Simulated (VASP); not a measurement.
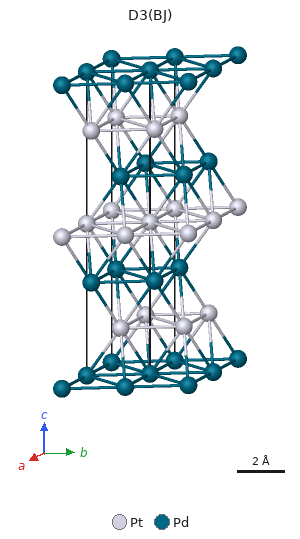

Solid PdPt (set up in R-3m), relaxed (cell and atoms) with several dispersion corrections. The picture shows the result with D3(BJ). A ball-and-stick model of the conventional cell (3 times the calculation's cell), repeated 2 × 2 × 1 with one cell outlined, seen slightly off an axis. Lengths and directions refer to the drawn axes.

Computed with VASP 6.6.1: PBEsol, VASP PAW PBE potentials, recommended. (plane-wave cutoff 600 eV; k-point mesh 11 × 11 × 11; occupations fermi-dirac; smearing width 0.05 eV; no spin polarisation)

```
dispersion correction  volume (Å³/atom)  a (Å)   c (Å)
               D3(BJ)            14.285  2.725  13.328
                   D3                 ?      ?       ?
                   D4            14.498  2.739  13.390
                 none            14.717  2.751  13.469
                rVV10            14.661  2.748  13.450
```

### Estimate the missing row from the others, and compare with the calculation.

With D3 the volume falls between D3(BJ) (14.285) and D4 (14.498). The calculation gives 14.310 Å³/atom (a = 2.727 Å, c = 13.329 Å). In order of volume: D3(BJ) < D3 < D4 < rVV10 < none; the spread is 3.0 %.

Timing: 5 timed runs behind this (inputs of 2 atoms) took 5.5 to 13 min of wall time each (median 8.1 min), on one MPI rank of Intel Xeon 6975P-C (Granite Rapids). Among them: PBEsol cell relaxation, 5.5 min; PBEsol+D3 cell relaxation, 6.4 min; PBEsol+D3(BJ) cell relaxation, 8.1 min; PBEsol+D4 cell relaxation, 8.1 min. Each time covers all that its run computed. The hosts were shared with other jobs.
